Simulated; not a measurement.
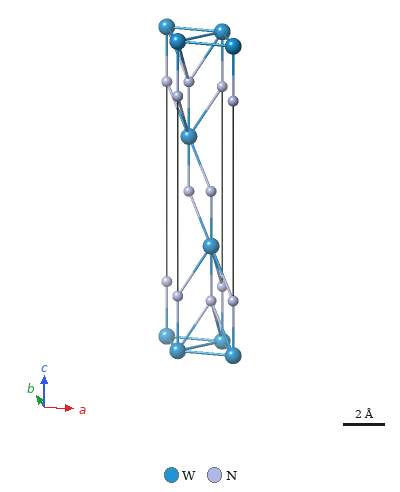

Figure 1. The input geometry (ball-and-stick view of the cell 3 times as large as that of the calculation, set on its symmetry axes, seen slightly off an axis).

## WN₂: single-point calculation

WN₂ (R-3m, 3 atoms in the cell), set up with DFT, LDA, plane waves, PAW.

The structure derives from an entry of the Crystallography Open Database.

**Input file**
```yaml
crystal:
  lattice:
    - [1.4647962307, 0.8457004981, 5.3199025893]
    - [-1.4647962307, 0.8457004981, 5.3199025893]
    - [0.0, -1.6914009962, 5.3199025893]
  atoms:
    - { symbol: W, position: [0.0, 0.0, 0.0] }
    - { symbol: "N", position: [0.177, 0.177, 0.177] }
    - { symbol: "N", position: [0.823, 0.823, 0.823] }
basis:
  ecutwfc: 420
kpoints:
  mp_grid: { grid: [24, 24, 24] }
hamiltonian:
  xc: lda
scf:
  occupations: { method: gaussian, width: 0.15 }
  NELM: 60
  max_iter: 50
output:
  forces: true
  eigenvalues: true
  stress: true
```

Machine: 1 thread of Intel Xeon (Granite Rapids), 32 GiB of memory available, shared host.

Run as:
```bash
dft run input.yaml --threads 1 --pin off --max-ram 2560MiB --backend cpu --events-out ev --progress --plain --runs-dir out
```

**The program's output**
```
Error: YAML parse error: error: line 18 column 3: unknown field `NELM`, expected one of max_iter, algorithm, n_extra_bands, self_checks, convergence, lower_state_search, omitted_lower_state_checks, lower_solution_reach, mixing, occupations, eigensolver, initial_density, exx
  --> <input>:18:3
   |
16 | scf:
17 |   occupations: { method: gaussian, width: 0.15 }
18 |   NELM: 60
   |   ^ unknown field `NELM`, expected one of max_iter, algorithm, n_extra_bands, self_checks, convergence, lower_state_search, omitted_lower_state_checks, lower_solution_reach, mixing, occupations, eigensolver, initial_density, exx
19 |   max_iter: 50
20 | output:
   |
```

**What the run reported**

| quantity | value |
| --- | --- |
| outcome | refused by the program |
| space group (tolerance 0.01 Å) | R-3m (166) |

A setting was made wrong on purpose: a keyword of another program (`scf.NELM`). The program refused the input: “YAML parse error: error: line 18 column 3: unknown field `NELM`, expected one of max_iter, algorithm, n_extra_bands, self_checks, convergence, lower_state_search, omitted_lower_state_checks, lower_solution_reach, mixing, occupations, eigensolver, initial_density, exx --> <input>:18:3 | 16 | scf: 17 | occupations: { …”

Run time: the run behind this (3 atoms in its input) lasted 0.03 s of wall time on one thread of Intel Xeon 6975P-C (Granite Rapids). The machine was shared, so the time is rough. The program was a development build.
